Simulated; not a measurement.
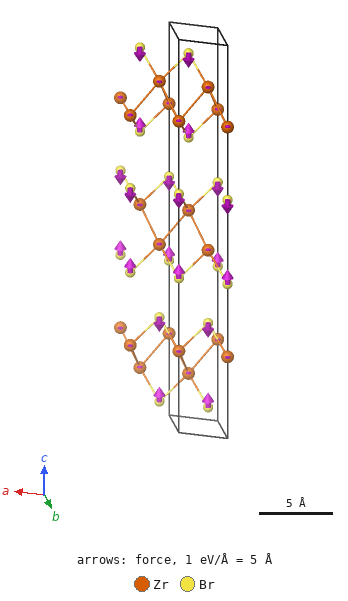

Starting geometry of solid ZrBr (set up in R-3m) with the computed forces as purple arrows. A ball-and-stick model of the conventional cell (3 times the calculation's cell), repeated 2 × 1 × 1 with one cell outlined, seen from a free direction. Lengths and directions refer to the drawn axes.

Case: volume × 1.06, shape and atoms relaxed.

All numbers below come from DFT PBE+D3(BJ), scalar-relativistic, plane waves, PAW. Settings: plane-wave cutoff 420 eV; k-point mesh 15 × 15 × 15; occupations gaussian; smearing width 0.1 eV; no spin polarisation; cell relaxed at fixed volume; force threshold 0.01 eV/Å; at most 30 steps.

Is this structure relaxed? If not, where do the atoms go?

Answer. It isn't relaxed: the largest force vector, on Br atoms, is 0.22 eV/Å. The atoms end up moving mostly along the starting forces (cosine between the two patterns 0.98). The largest moves relative to the cell, 0.069 Å, are those of Br atoms. By element the largest moves are Br 0.069 Å, Zr 0.026 Å. The drawn cell changes at constant volume: a = b 3.538 → 3.515 Å (−0.6 %), c 28.826 → 29.203 Å (+1.3 %). Some distances before and after: Zr–Zr 3.121 → 3.096 Å, Br–Zr 2.796 → 2.774 Å. The space group stays R-3m (No. 166). After 2 accepted moves (4 points after the start) the energy has fallen by 3.5 meV per atom. Largest force component: 0.22 eV/Å at the start, 0.0072 eV/Å at the end. The pressure goes from −2.89 to −1.35 GPa. The line search rejected the trial step at point 1 of the run, counted from 0. The SCF was repeated once at an unchanged geometry on a basis and grid sized afresh for the cell, which shifted the energy by less than 0.05 meV per atom at most. The run took of the order of 2.4 core-minutes on a shared host.
